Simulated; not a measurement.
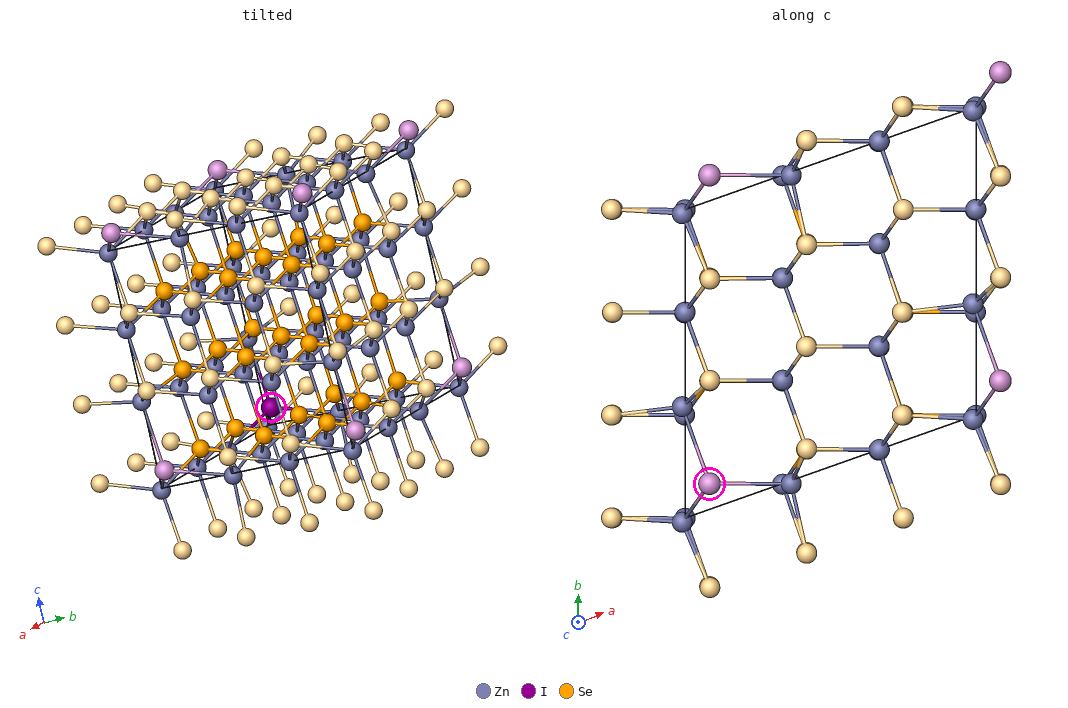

Crystal structure, ball-and-stick style, seen slightly off an axis and along the c axis. Lines trace the edges of the simulation cell. Bonds that leave the box are completed with the atoms at their other ends, in fainter colours.

Treated as bonds: I–Zn up to 3.39 Å, Se–Zn up to 3.07 Å (cut-off distances).

The composition is Zn27Se26I.

Describe the environment of the Se atoms.

Four Zn in a tetrahedral arrangement.

Name the atom inside the ring and give its neighbours.

It is the only iodine atom in the cell, bonded to four Zn in a tetrahedral arrangement.

Is the bonded network molecular, chain-like, layered or three-dimensional?

The bonds build a three-dimensional framework.

What coordination do the elements have?

Coordination numbers from the bonds drawn: Zn 4.

Starting structure: a structure as deposited in the Crystallography Open Database, repeated into a supercell with a point defect put in. The atoms were relaxed in a fixed cell with DFT, PBE, plane-wave PAW, scalar-relativistic, frozen cores.

Timing: the run behind this (54 atoms in its input) took 3.3 min of wall time on 4 threads of Intel Xeon 6975P-C (Granite Rapids), with a peak memory of 5.6 GiB. The host was shared with other jobs. The program was a development build.
